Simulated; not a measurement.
Run report: W$_{2}$HO$_{6}$, geometry relaxation (part 1 of 2)

W$_{2}$HO$_{6}$ (defect cell, 9 atoms in the cell), computed with DFT PBEsol, scalar-relativistic, plane waves, PAW, PAW set soft_1, no spin polarisation.

The structure derives from a Materials Project entry. Figures and captions count atoms from 1; the log counts them from 0 in places.

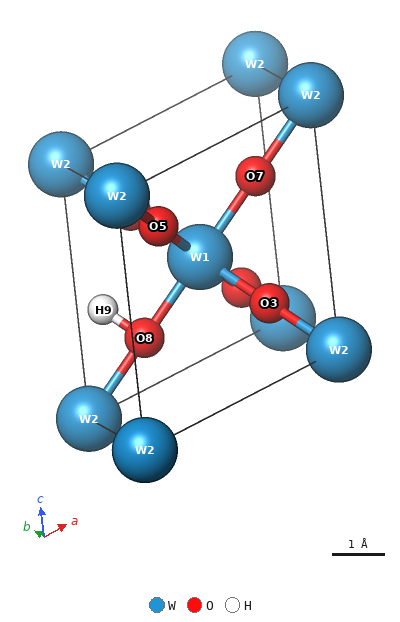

**Figure 1.** The starting structure (ball-and-stick view of the cell of the calculation, seen slightly off an axis; atoms are numbered from 1 in the order of the input). Near neighbours in the crystal (not all of them lie inside the picture): W has 6 O at 1.90 Å; O has 2 W at 1.90 Å; O has 1 H at 1.00 Å and 2 W at 1.90 Å; H has 1 O at 1.00 Å.

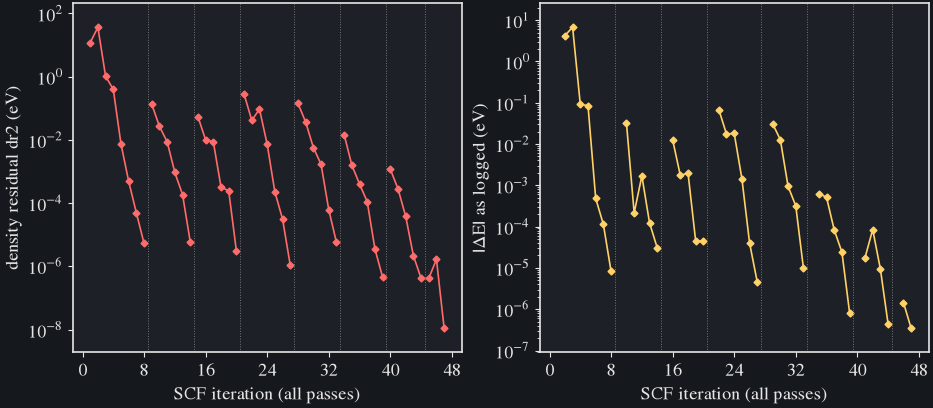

**Figure 2.** Convergence of the self-consistent field: density residual dr2 and size of the energy change against the SCF iteration. The dotted lines part the SCF passes of the relaxation: geometry steps, rejected trials and re-solves on a re-selected basis. The 8 passes take 3 to 8 iterations each, 47 in all.

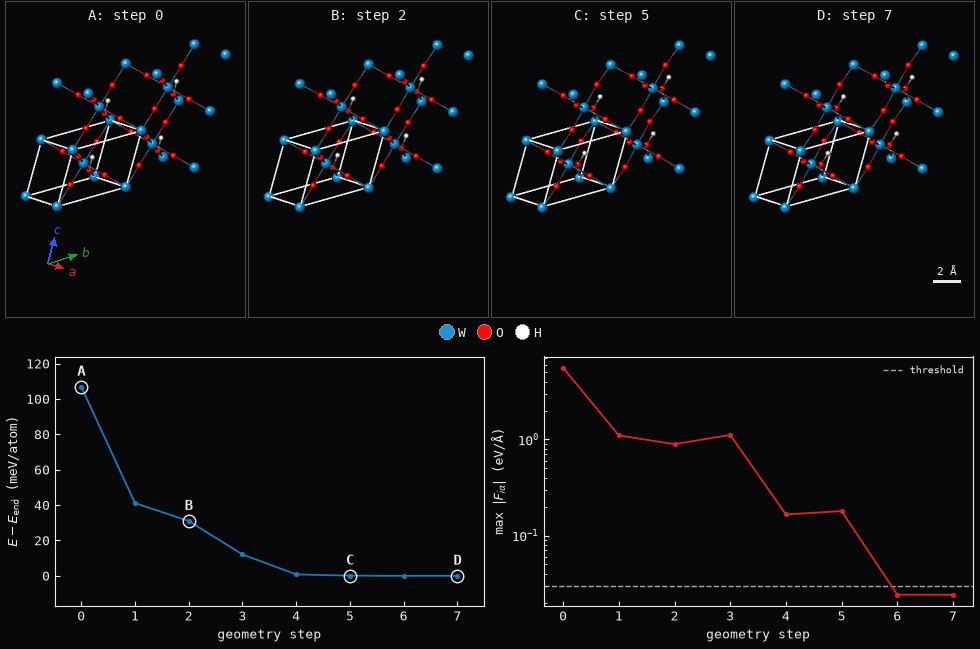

**Figure 3.** Frames of the relaxation (ball-and-stick view of the cell of the calculation, repeated 1 × 2 × 2, seen slightly off an axis) above the curves, on which the letters mark them (the first geometry is step 0 here and step 1 in the log).

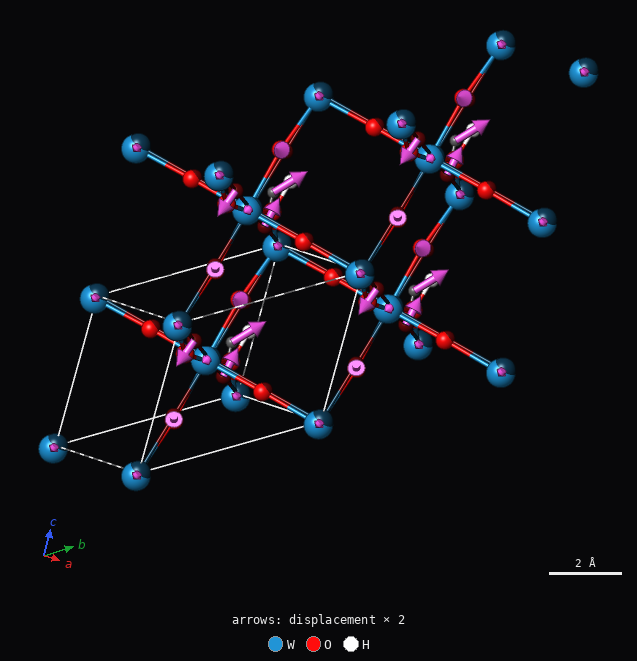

**Figure 4.** Start (faint) and end (solid) with the displacements as pink arrows, magnified 2 times (ball-and-stick view of the cell of the calculation, repeated 1 × 2 × 2, seen slightly off an axis). The largest move is that of H9, 0.57 Å. Largest moves by element: H 0.57 Å, O 0.46 Å, W 0.13 Å. The cell doesn't change. Among the contacts that change: W1–O8 1.900 → 2.042 Å, W1–O4 1.900 → 1.960 Å, W1–O7 1.900 → 1.870 Å, O8–H9 1.001 → 0.994 Å. Among the angles that change: W1–O8–W2 180.0° → 147.7°, W1–O7–W2 180.0° → 158.8°, W1–O3–W2 180.0° → 160.5°. Over 7 geometry steps the energy falls by 107 meV per atom. Largest force component: 5.6 eV/Å at the start, 0.024 eV/Å at the end. (Atoms are counted from 1 in the order of the input.)

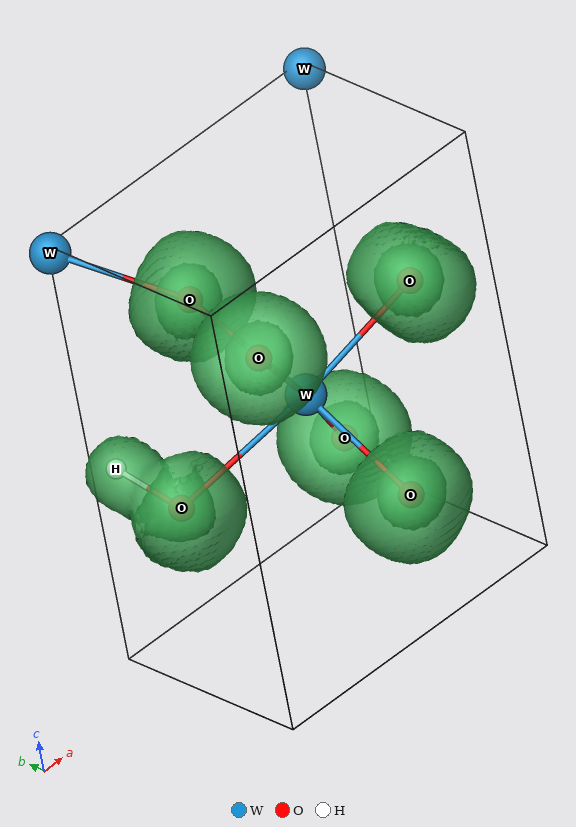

**Figure 5.** Isosurface of the ELF at 0.75 (green), seen slightly off an axis. Core shells and regions of very low density are left out. Sticks mark near contacts. The outline is the calculation cell. Profiles from the grid: O–H (0.99 Å): the ELF climbs to about 1 towards the hydrogen, as it does in any bond to H; a covalent bond by its length. W–O (1.87 Å): the ELF peaks at about 0.80 in the valence shell of O, 0.6 Å from its nucleus, and drops to about 0.25 between the two atoms (no shared pair; the contact is polar). The fields are those of the smooth PAW valence density.

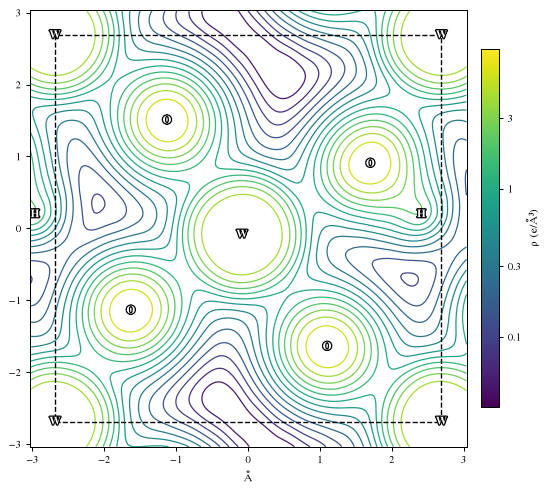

**Figure 6.** Valence electron density on the (110) plane of the calculation cell. The section cuts through W, O and H sites. O–H (0.99 Å): ρ at the midpoint is about 3.5 e/Å³. W–O (1.87 Å): ρ is about 1.2 e/Å³ halfway. W–O (1.96 Å): the density is about 0.93 e/Å³ at the midpoint. W–O (2.04 Å): ρ is about 0.77 e/Å³ halfway. Away from the nuclei the density in this plane falls to 0.03 e/Å³ at its lowest.

The input and output of the run follow.

Input:
```yaml
crystal:
  lattice:
    - [-3.7997784266, 3.7997784266, 0.0]
    - [0.0, 3.7997784266, -3.7997784266]
    - [-3.7997784266, 0.0, -3.7997784266]
  atoms:
    - { symbol: W, position: [0.5, 0.5, 0.5] }
    - { symbol: W, position: [0.0, 0.0, 1.0] }
    - { symbol: O, position: [0.75, 0.25, 0.25] }
    - { symbol: O, position: [0.25, 0.75, 0.75] }
    - { symbol: O, position: [0.25, 0.25, 0.75] }
    - { symbol: O, position: [0.75, 0.75, 0.25] }
    - { symbol: O, position: [0.75, 0.25, 0.75] }
    - { symbol: O, position: [0.25, 0.75, 0.25] }
    - { symbol: H, position: [0.0833333333, 0.8333333333, 0.4166666667] }
basis:
  ecutwfc: 420
kpoints:
  mp_grid: { grid: [6, 6, 6] }
hamiltonian:
  xc: pbesol
  pseudopotentials: { kind: paw, paw: { folder: soft_1 } }
scf:
  occupations: { method: gaussian, width: 0.05 }
output:
  forces: true
  stress: true
  eigenvalues: true
  write_density: true
  write_potential: true
  elf: true
  volumetric_format: npy
relax:
  adjacent_minimum: "off"
  f_tol: 0.03
  max_steps: 40
```

Launch command:
```bash
dft run input.yaml --threads 4 --pin off --max-ram 8192MiB --backend cpu --events-out ev --progress --plain --runs-dir out
```

The program's output:
```
Warning: [file] the record states the generating functional pbe (its physics header spells it `PBE`), which answers neither for hamiltonian.xc's functional nor for the pbesol family's — results may be inconsistent (PPs are generated against a specific XC)
Warning: [file] the record states the generating functional pbe (its physics header spells it `PBE`), which answers neither for hamiltonian.xc's functional nor for the pbesol family's — results may be inconsistent (PPs are generated against a specific XC)
Warning: [file] the record states the generating functional pbe (its physics header spells it `PBE`), which answers neither for hamiltonian.xc's functional nor for the pbesol family's — results may be inconsistent (PPs are generated against a specific XC)
Warning: output.stress: scf.convergence.dr2_threshold = 1e-7 eV (the SCF's general default) is looser than the 9e-10 eV advised for a printed stress (1e-10 eV for each atom of the cell: 9). What an SCF threshold leaves in a stress goes as its square root, and in the free energy as the threshold itself, and one threshold admits the most on a small cell: of the crystals measured, under no hybrid functional and no lock of the moments, on runs that ended without the residual-converged pass, on stresses that held no estimate of that error, the worst erred by over 100 MPa in a component at 1e-7 eV an atom and by under 5 at 1e-10. Every solve of this run answers to scf.convergence.dr2_threshold, and the tensor of one is reported: a single SCF on the reported geometry and on this run's grids (its basis.xc_grid and basis.ecutrho_ratio typed), with scf.convergence.dr2_threshold at 9e-10 eV or tighter, prints it and tightens no other solve. Else set scf.convergence.dr2_threshold to 9e-10 eV or tighter. The threshold is an SCF's pass mark: one that does not reach it within its budget of iterations ends unconverged, or closes short of it on a stop that the run arms, and scf.convergence.dr2_threshold's page says what that costs each kind of run
Engine: dft, aarch64-unknown-linux-gnu
Pseudopotentials: kind: paw
Pseudopotential: W, paw, valence charge 14, recommended cutoff 420 eV (normal), [file]
Pseudopotential: O, paw, valence charge 6, recommended cutoff 420 eV (normal), [file]
Pseudopotential: H, paw, valence charge 1, recommended cutoff 420 eV (normal), [file]
Functional definition: PBEsol
  exchange = pbesol_x
  correlation = pbesol_c
Crystal: 9 atoms, lattice volume = 109.725 Å³
Basis set: ecut = 420 eV, 2109 PW (Γ), exchange–correlation on 72×72×72 points (8 copies of the dense FFT grid, shifted against one another)
Bands: 42, of which v1, the nominal top of the filled ones, is band 33 counted from 1 (32 counted from 0)
Symmetry: 2 space group operations
Space group: Cm (ITA 8), of the structure as read, at distance tolerance 4.8e-5 Å
k-points: 68 of 216 (time reversal used)
Non-local potential: W, projectors of the file, l = 0: 3, l = 1: 2, l = 2: 2, l = 3: 1
Non-local potential: O, projectors of the file, l = 0: 2, l = 1: 2, l = 2: 1
Non-local potential: H, projectors of the file, l = 0: 2, l = 1: 1
PAW form: soft (Blöchl's): semilocal exchange-correlation on the pseudo side does not see the compensation charge
PAW frozen core: W, regenerated for the run's functional, and the local potential with it (the file was generated under x = pbe(κ = 0.804, μ = 0.2195149727645171), c = pbe(β = 0.06672455060314922))
PAW frozen core: O, regenerated for the run's functional, and the local potential with it (the file was generated under x = pbe(κ = 0.804, μ = 0.2195149727645171), c = pbe(β = 0.06672455060314922))
PAW one-centre angular grid: W, 590 points (default); XC on 64 Gauss nodes
PAW one-centre angular grid: O, 110 points (default); XC on 64 Gauss nodes
PAW one-centre angular grid: H, 110 points (default); XC on 64 Gauss nodes
Initial density: superposition of atomic densities (chi_scale 0.1, normalization cell, long waves kept (reshape's long-wave potential 0.00 eV rms))
Initial wavefunctions: pseudopotential atomic-orbital guess
Functional: x = pbesol(κ = 0.804, μ = 0.12345679012345678), c = pbesol(β = 0.046)
SCF iter   1: F=—  HF=-23900.185864 eV  |F-HF|=—  |Δ(HF+E_count)|=         —  Δρ=1.07e-1  dr2=1.18e1  ethr=3.10e-3  ⟨swp⟩=6.1  Hψ=10617  notcnv=0
preconditioner: auto → LDOS  [metal: Δε(μ)=0.043 eV  Ē_g=13.347 eV  σ=0.050 eV  W_gap=0.43  n_scr=26 (ndim 8)  ℏωp=24.8 eV  f_vac=0.102  D(μ)=1.50/eV (n_scr^D=8)  β→1.0]
SCF iter   2: F=—  HF=-23904.409070 eV  |F-HF|=—  |Δ(HF+E_count)|=    4.22e0  Δρ=1.94e-1  dr2=3.62e1  ethr=3.10e-3  ⟨swp⟩=4.0  Hψ=7455  notcnv=0  defer=158  recentre
SCF iter   3: F=—  HF=-23897.706968 eV  |F-HF|=—  |Δ(HF+E_count)|=    6.70e0  Δρ=3.01e-2  dr2=1.02e0  ethr=3.10e-3  ⟨swp⟩=4.0  Hψ=6895  notcnv=0  defer=193
SCF iter   4: F=—  HF=-23897.616013 eV  |F-HF|=—  |Δ(HF+E_count)|=   9.10e-2  Δρ=2.05e-2  dr2=3.95e-1  ethr=1.57e-3  ⟨swp⟩=2.2  Hψ=4707  notcnv=0  defer=187
SCF iter   5: F=—  HF=-23897.530919 eV  |F-HF|=—  |Δ(HF+E_count)|=   8.51e-2  Δρ=2.54e-3  dr2=7.40e-3  ethr=6.07e-4  ⟨swp⟩=2.2  Hψ=5100  notcnv=0  defer=187
SCF iter   6: F=—  HF=-23897.530436 eV  |F-HF|=—  |Δ(HF+E_count)|=   4.83e-4  Δρ=9.02e-4  dr2=4.87e-4  ethr=1.14e-5  ⟨swp⟩=2.0  Hψ=4372  notcnv=0  defer=187
SCF iter   7: F=—  HF=-23897.530549 eV  |F-HF|=—  |Δ(HF+E_count)|=   1.13e-4  Δρ=2.62e-4  dr2=4.88e-5  ethr=7.49e-7  ⟨swp⟩=2.0  Hψ=3953  notcnv=0  defer=187
SCF iter   8: F=-23897.530555 eV  HF=-23897.530557 eV  |F-HF|=2.24e-6  |Δ(HF+E_count)|=   8.23e-6  Δρ=7.52e-5  dr2=5.27e-6  ethr=3.46e-8  ⟨swp⟩=17.9  Hψ=28206  notcnv=0
SCF 1 converged in 8 iterations: F = -23897.530555 eV  dr2 = 5.27e-6
  greatest PAW one-centre occupation: 1.000 electrons in one spin orbital (limit 2), on the W atom at site 1 (counted from 0), in its partial waves of l = 0
relax step   1: F+E_penalty+E_count = -23897.53055493 eV  Δ(F+E_penalty+E_count) = +0.000e0 eV  max|allowed force component| = 5.573e0 eV/Å  Δτ_max = 0.0000 Å  (8 SCF iters, dr2 threshold 2.25e-5 eV, accepted)
Initial density: handed on by an earlier stage of this run
Initial wavefunctions: those handed on with the density
iter 1 solved again at ethr=2.02e-4 eV; its pass at ethr=3.10e-3 eV (dr2=1.32e-1 eV) is discarded
SCF iter   1: F=—  HF=-23898.156436 eV  |F-HF|=—  |Δ(HF+E_count)|=         —  Δρ=1.59e-2  dr2=1.34e-1  ethr=2.02e-4  ⟨swp⟩=1.4  Hψ=10976  notcnv=0  defer=207
preconditioner: auto → none  [metal: Δε(μ)=0.021 eV  Ē_g=12.570 eV  σ=0.050 eV  W_gap=0.23  n_scr=26 (ndim 8)  ℏωp=24.8 eV  f_vac=0.187  D(μ)=1.22/eV (n_scr^D=0)]
SCF iter   2: F=—  HF=-23898.124662 eV  |F-HF|=—  |Δ(HF+E_count)|=   3.18e-2  Δρ=7.93e-3  dr2=2.65e-2  ethr=2.02e-4  ⟨swp⟩=2.4  Hψ=4371  notcnv=0  defer=207
preconditioner: auto → LDOS  [metal: Δε(μ)=0.023 eV  Ē_g=12.538 eV  σ=0.050 eV  W_gap=0.25  n_scr=26 (ndim 8)  ℏωp=24.8 eV  f_vac=0.188  D(μ)=1.29/eV (n_scr^D=8)  β→1.0]
SCF iter   3: F=—  HF=-23898.124448 eV  |F-HF|=—  |Δ(HF+E_count)|=   2.14e-4  Δρ=3.39e-3  dr2=8.69e-3  ethr=4.08e-5  ⟨swp⟩=2.1  Hψ=5252  notcnv=0  defer=211
SCF iter   4: F=—  HF=-23898.122758 eV  |F-HF|=—  |Δ(HF+E_count)|=   1.69e-3  Δρ=1.06e-3  dr2=9.29e-4  ethr=1.34e-5  ⟨swp⟩=2.0  Hψ=4588  notcnv=0  defer=211
SCF iter   5: F=—  HF=-23898.122635 eV  |F-HF|=—  |Δ(HF+E_count)|=   1.23e-4  Δρ=4.57e-4  dr2=1.85e-4  ethr=1.43e-6  ⟨swp⟩=2.0  Hψ=4114  notcnv=0  defer=211
SCF iter   6: F=-23898.122602 eV  HF=-23898.122604 eV  |F-HF|=2.42e-6  |Δ(HF+E_count)|=   3.05e-5  Δρ=9.09e-5  dr2=6.00e-6  ethr=1.54e-7  ⟨swp⟩=15.9  Hψ=25224  notcnv=0
SCF 2 converged in 6 iterations: F = -23898.122602 eV  dr2 = 6.00e-6
relax step   2: F+E_penalty+E_count = -23898.12260185 eV  Δ(F+E_penalty+E_count) = -5.920e-1 eV  max|allowed force component| = 1.102e0 eV/Å  Δτ_max = 0.1224 Å  (6 SCF iters, dr2 threshold 1.00e-4 eV, accepted)
SCF iter   1: F=—  HF=-23898.226866 eV  |F-HF|=—  |Δ(HF+E_count)|=         —  Δρ=1.17e-2  dr2=5.41e-2  ethr=1.51e-3  ⟨swp⟩=3.8  Hψ=7063  notcnv=0  defer=219
preconditioner: auto → none  [metal: Δε(μ)=0.023 eV  Ē_g=12.549 eV  σ=0.050 eV  W_gap=0.25  n_scr=26 (ndim 8)  ℏωp=24.8 eV  f_vac=0.187  D(μ)=1.13/eV (n_scr^D=0)]
SCF iter   2: F=—  HF=-23898.214289 eV  |F-HF|=—  |Δ(HF+E_count)|=   1.26e-2  Δρ=5.38e-3  dr2=9.86e-3  ethr=8.33e-5  ⟨swp⟩=2.1  Hψ=4851  notcnv=0  defer=226
SCF iter   3: F=—  HF=-23898.216015 eV  |F-HF|=—  |Δ(HF+E_count)|=   1.73e-3  Δρ=3.06e-3  dr2=8.73e-3  ethr=1.52e-5  ⟨swp⟩=2.7  Hψ=4645  notcnv=0  defer=226
SCF iter   4: F=—  HF=-23898.214034 eV  |F-HF|=—  |Δ(HF+E_count)|=   1.98e-3  Δρ=7.53e-4  dr2=3.18e-4  ethr=1.34e-5  ⟨swp⟩=2.0  Hψ=4479  notcnv=0  defer=226
SCF iter   5: F=—  HF=-23898.214077 eV  |F-HF|=—  |Δ(HF+E_count)|=   4.37e-5  Δρ=5.26e-4  dr2=2.44e-4  ethr=4.90e-7  ⟨swp⟩=2.4  Hψ=4413  notcnv=0  defer=226
SCF iter   6: F=-23898.214032 eV  HF=-23898.214032 eV  |F-HF|=1.99e-7  |Δ(HF+E_count)|=   4.51e-5  Δρ=8.15e-5  dr2=3.06e-6  ethr=1.17e-7  ⟨swp⟩=15.7  Hψ=25235  notcnv=0
SCF 3 converged in 6 iterations: F = -23898.214032 eV  dr2 = 3.06e-6
relax step   3: F+E_penalty+E_count = -23898.21403242 eV  Δ(F+E_penalty+E_count) = -9.143e-2 eV  max|allowed force component| = 8.937e-1 eV/Å  Δτ_max = 0.1027 Å  (6 SCF iters, dr2 threshold 7.59e-5 eV, accepted)
iter 1 solved again at ethr=4.10e-4 eV; its pass at ethr=3.10e-3 eV (dr2=2.67e-1 eV) is discarded
SCF iter   1: F=—  HF=-23898.454529 eV  |F-HF|=—  |Δ(HF+E_count)|=         —  Δρ=2.48e-2  dr2=2.78e-1  ethr=4.10e-4  ⟨swp⟩=1.0  Hψ=11404  notcnv=0  defer=210
preconditioner: auto → none  [metal: Δε(μ)=0.009 eV  Ē_g=12.463 eV  σ=0.050 eV  W_gap=0.10  n_scr=26 (ndim 8)  ℏωp=24.8 eV  f_vac=0.180  D(μ)=1.24/eV (n_scr^D=0)]
SCF iter   2: F=—  HF=-23898.386315 eV  |F-HF|=—  |Δ(HF+E_count)|=   6.82e-2  Δρ=1.05e-2  dr2=4.10e-2  ethr=4.10e-4  ⟨swp⟩=2.0  Hψ=4311  notcnv=0  defer=210
preconditioner: auto → LDOS  [metal: Δε(μ)=0.010 eV  Ē_g=12.430 eV  σ=0.050 eV  W_gap=0.11  n_scr=26 (ndim 8)  ℏωp=24.8 eV  f_vac=0.179  D(μ)=1.24/eV (n_scr^D=8)  β→1.0]
SCF iter   3: F=—  HF=-23898.403708 eV  |F-HF|=—  |Δ(HF+E_count)|=   1.74e-2  Δρ=9.51e-3  dr2=9.35e-2  ethr=6.31e-5  ⟨swp⟩=2.4  Hψ=4722  notcnv=0  defer=222
SCF iter   4: F=—  HF=-23898.385589 eV  |F-HF|=—  |Δ(HF+E_count)|=   1.81e-2  Δρ=2.76e-3  dr2=7.21e-3  ethr=6.31e-5  ⟨swp⟩=2.0  Hψ=5290  notcnv=0  defer=221
SCF iter   5: F=—  HF=-23898.384137 eV  |F-HF|=—  |Δ(HF+E_count)|=   1.45e-3  Δρ=4.91e-4  dr2=2.24e-4  ethr=1.11e-5  ⟨swp⟩=2.0  Hψ=4044  notcnv=0  defer=221
SCF iter   6: F=—  HF=-23898.384097 eV  |F-HF|=—  |Δ(HF+E_count)|=   4.00e-5  Δρ=1.92e-4  dr2=3.11e-5  ethr=7.68e-8  ⟨swp⟩=16.0  Hψ=26191  notcnv=0
SCF iter   7: F=-23898.384092 eV  HF=-23898.384092 eV  |F-HF|=5.08e-8  |Δ(HF+E_count)|=   4.52e-6  Δρ=4.58e-5  dr2=1.08e-6  ethr=4.78e-8  ⟨swp⟩=12.2  Hψ=23915  notcnv=0
SCF 4 converged in 7 iterations: F = -23898.384092 eV  dr2 = 1.08e-6
  Residual-converged pass: ⟨swp⟩=1.1  Hψ=3133  notcnv=0  max |occ|·‖R‖ = 7.0e-9 eV (tolerance 1.0e-8 eV)  dr2=1.08e-6  dr2_onsite=9.10e-8  max |Δocc| = 6.7e-11
```

The PBEsol relaxation behind this (9 atoms in its input) needed 69 s of wall time on 4 threads of Arm Neoverse V2, with a peak memory of 0.55 GiB. The host was shared, and the program was a development build.
